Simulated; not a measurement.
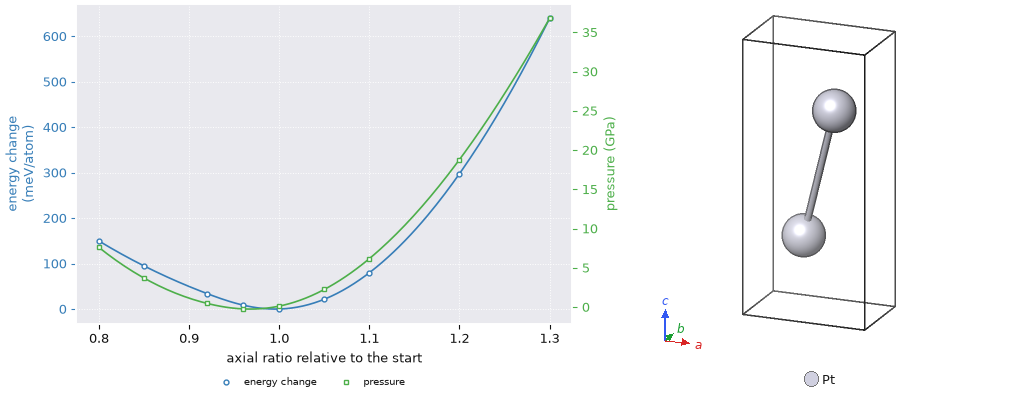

Computed with an electronic-structure code: deformation of a crystal at fixed volume, lengths along the axis scaled against those across it, fractional coordinates fixed, by plane-wave density functional theory with PAW datasets, free energies less that of the undisturbed cell, pressure positive in compression; scalar-relativistic. Level: PBEsol, no spin polarisation.

| setting | value |
| --- | --- |
| wave cutoff | 420 eV |
| k mesh | 30×30×14 |
| occupations | Gaussian |
| smearing width | 0.15 eV |
| k shift | (0, 0, 0) (mesh steps) |
| start | relaxed |
| path | axial |
| axis direction | (0, 0, 1) (Cartesian unit vector) |

Structure:
```yaml
crystal:
  lattice:
    - [2.72517, 0.00000, 0.00000]
    - [-1.36258, 2.36007, 0.00000]
    - [0.00000, 0.00000, 4.70681]
  atoms:
    - { symbol: Pt, position: [0.66667, 0.33333, 0.75000] }
    - { symbol: Pt, position: [0.33333, 0.66667, 0.25000] }
```

Figure. Energy change and pressure against relative axial ratio for Pt, space group P6_3/mmc (No. 194). The cell is drawn beside the plot.

The energy change is 150 meV/atom at relative axial ratio 0.80 and 639 meV/atom at 1.30; the lowest computed point is at relative axial ratio 1.00 (0 meV/atom), and no other minimum shows. The pressure goes from 7.6 GPa at relative axial ratio 0.80 to 36.8 GPa at 1.30, not monotonically, with a low of −0.2 GPa at 0.96, and changes sign near 0.95 and 0.99.

Note: the atomic fractions, and in a volume scan the shape, are frozen while scaling, which makes layered, chain and framework solids too stiff.

Time and hardware: 9 of the runs behind this (PBEsol single point; inputs of 2 atoms) took 28 to 46 s of wall time each (median 38 s), on one thread of Arm Neoverse N1. Launch command: `dft run input.yaml --threads 1 --pin off --max-ram 2560MiB --backend cpu --events-out ev --progress --plain --runs-dir out`. The hosts were shared with other jobs. The program was a development build.
